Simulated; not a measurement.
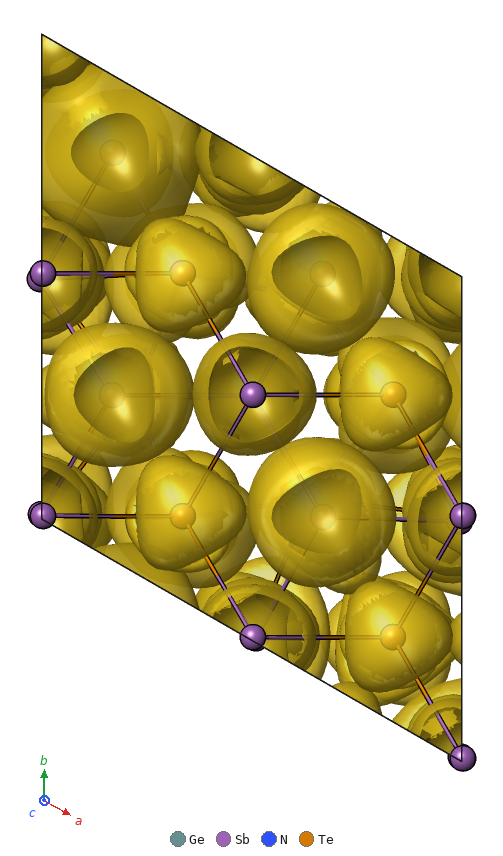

*N on a tellurium site in GeSb4Te7 (48-site supercell, charge −1 at the neutral defect's positions). Change of density from the neutral defect, for each electron added, positive where density is gained: yellow surfaces at +0.001 and cyan ones at −0.001 1/Å³, in the supercell (defect at the centre) seen along the c axis (the regions close to the nuclei are left out). Cores are masked to 0.8 Å (Ge), 0.9 Å (Sb), 0.6 Å (N) and 0.9 Å (Te).*

Host space group P-3m1; k mesh 3×3×1, Gaussian smearing of 0.05 eV; spin-polarised; the charge is compensated by a uniform background, with no correction for the cell's size. The N atom has relaxed 0.9 Å away from where it was put; distances are from its end position. The host cell comes from a database of computed structures, not from a measurement. Periodic copies of the defect are only 8.6 Å apart, so its states may overlap. The defect started at one place with small seeded moments; other sites and spin states weren't tried.

These are results of DFT PBE, scalar-relativistic, plane waves, PAW, not measurements.

In a PAW calculation such maps are meaningful between the atoms, not at the nuclei.

**Does the defect hold the charge?**

The map is the change of the whole density, so it holds the host's screening as well as the carrier: under 10 % of it stands above the even share that like atoms far from the site hold, and under 10 % lies on the four atoms within 2.2 Å of the site, out of 48.
Shares are sums over atomic cells sized by the Bader volumes.
Neither charge state keeps a moment in this calculation; in the one with an odd electron count both spins share partly filled bands, which isn't shown to be the ground state.
The neutral cell has no gap at its Fermi level: its highest electrons sit in a partly filled band, so moments needn't be whole; PBE's narrow gaps, its spreading of carriers and the small cell can add to this.

Run times: 7 min (charged defect), 32 s (perfect supercell) and 7.9 min (neutral defect), on 8 threads of Arm Neoverse V1 (shared host).
